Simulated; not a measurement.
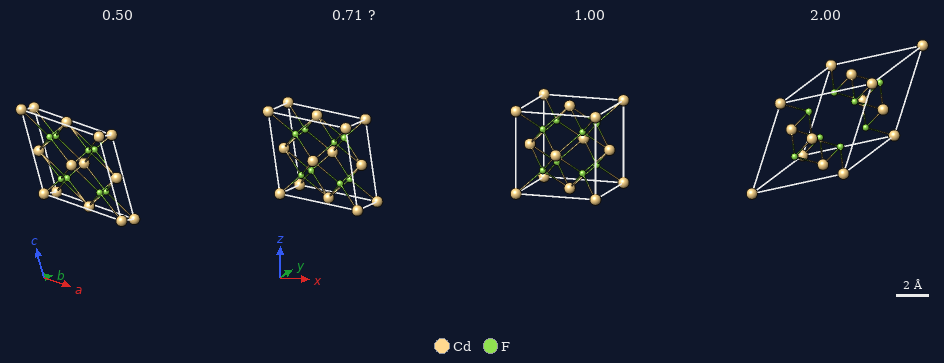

A scan of a crystal of CdF$_{2}$ (Fm-3m): the ratio of the cell's length along [111] to its lengths across, counted as 1 for the reference, is changed at fixed volume (a trigonal path), with the atoms kept at their fractional coordinates. x, y and z are the Cartesian axes of the input. A ball-and-stick model of the conventional cell (4 times the calculation's cell), seen slightly off an axis. Lengths and directions refer to the drawn axes.

These are results of DFT PBEsol, scalar-relativistic, plane waves, PAW, not measurements. Settings: plane-wave cutoff 420 eV; k-point mesh 8 × 8 × 8; occupations gaussian; smearing width 0.05 eV; no spin polarisation. Energies (free energies at the smearing named) are counted from the cell as listed in its source, which wasn't relaxed.

```csv
axial ratio over its reference value,E − E(ref) (meV/atom)
0.50,4164
0.60,1367
0.71,?
0.85,51
0.93,8
1.00,0
1.08,6
1.20,31
1.41,96
1.70,221
2.00,372
```

### One row is withheld. What is its energy?

A straight line between the two neighbours gives 788 meV/atom. A cubic through the four nearest rows (0.50, 0.60, 0.85, 0.93) gives, with Lagrange weights, (−0.2251)(4164) + (0.7840)(1367) + (0.7260)(51) + (−0.2849)(8) = 169 meV/atom. The calculation gives 380 meV/atom, so the cubic is 211 meV/atom too low and the straight line 408 meV/atom too high, as the curve bends upwards here.

The whole profile:

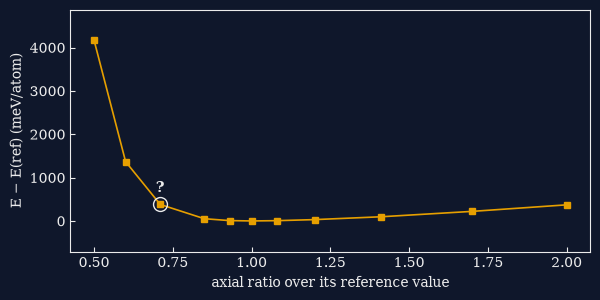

Timing: 11 of the runs behind this (PBEsol single point; inputs of 3 atoms) took 1.4 to 2.8 s of wall time each (median 2.5 s), on one thread (processor not recorded). The program was a development build.
